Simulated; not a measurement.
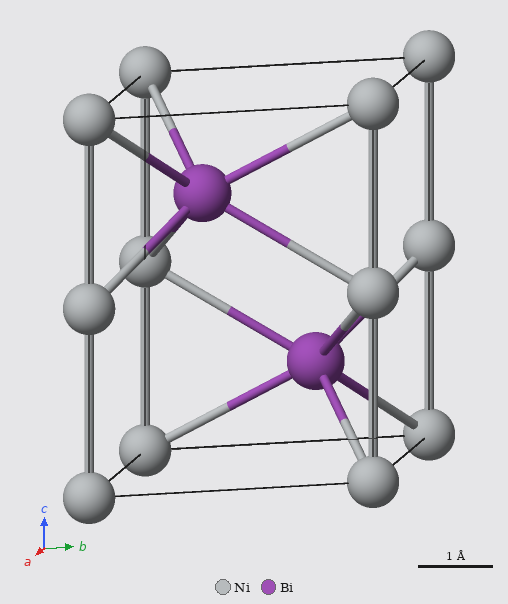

Structure drawing (ball-and-stick), viewed slightly off an axis. The parallelepiped is the conventional unit cell.

Size of the cell: a = 4.12 Å, b = 4.12 Å, c = 5.24 Å, α = 90.00°, β = 90.00°, γ = 120.00°.

Determine the stoichiometry.

NiBi. The cell holds 2 Ni, 2 Bi, counting shared atoms by their share.

Which space group does it belong to?

P6_3/mmc (No. 194), with Ni on 2a and Bi on 2c.

What is the coordination of Bi?

Six Ni at about 2.7 Å.

What extended units do the bonds make?

The bonds build a three-dimensional framework.

Starting structure: a structure listed in the Materials Project. Earlier steps of the study may have refined or changed the cell and positions. It was the input of a calculation with the program.

Time and hardware: the run behind this (4 atoms in its input) took 1.7 min (wall time) on one thread (processor not recorded). The program was a development build.
